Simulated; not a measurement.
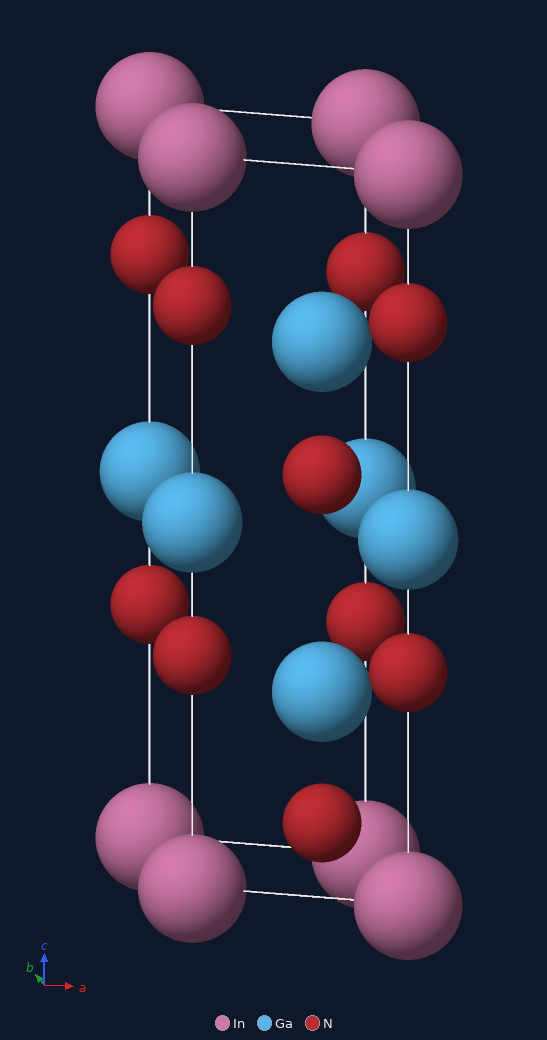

Spheres-only drawing of the structure, looking slightly off an axis. The wireframe shows the conventional unit cell. Cell: a = 3.26 Å, b = 3.26 Å, c = 10.71 Å, α = 90.00°, β = 90.00°, γ = 120.00°.

The model was built from a structure listed in the Materials Project. Earlier steps of the study, as a rule a relaxation of our own, may have changed the cell and positions, so they can lie some per cent off the listed ones. It went into a calculation with the program.

### What is this?

The formula is InGa3N4. The atoms follow space group P3m1 (No. 156); the Bravais lattice is primitive hexagonal. With Z = 1, the cell contains 1 In, 3 Ga, 4 N. Each In atom has four N in a distorted tetrahedral arrangement at about 2.1 to 2.2 Å around it. The neighbours of Ga are four N in a tetrahedral arrangement at about 1.9 to 2.0 Å.

All computed values are from DFT PBEsol, scalar-relativistic, plane waves, PAW. Settings: a kinetic-energy cutoff of 420 eV, k-grid 12×12×4, Gaussian smearing of 0.02 eV, no spin polarisation.

### What does the calculation say: metal or gapped?

A semiconductor at this level, with a gap of 0.68 eV, direct.

### What does a Bader analysis give?

In +1.42 e; Ga +1.52 to +1.55 e; N -1.53 to -1.47 e.

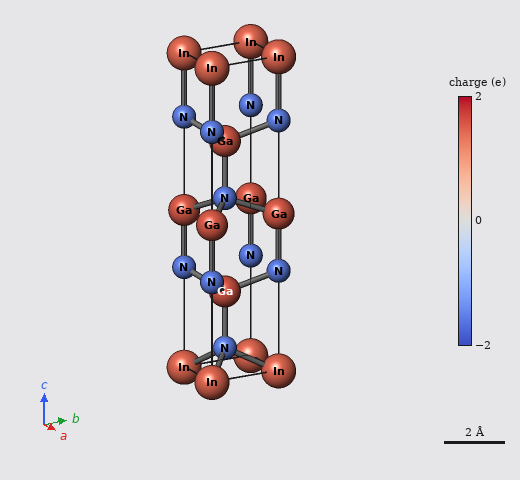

The atoms coloured by those charges. The run's cell of 8 atoms is drawn.

### Is the structure relaxed at this level of theory?

Yes. All forces vanish to within 0.01 eV/Å. The pressure is 0.0 GPa, close to zero.

The PBEsol single point behind this (8 atoms in its input) took 2.6 min of wall time on 2 threads of Arm Neoverse V1, with a peak memory of 0.86 GiB. Command: `dft run input.yaml --threads 2 --pin off --max-ram 5120MiB --backend cpu --events-out ev --progress --plain --runs-dir out`. The host was shared with other jobs. The program was a development build.
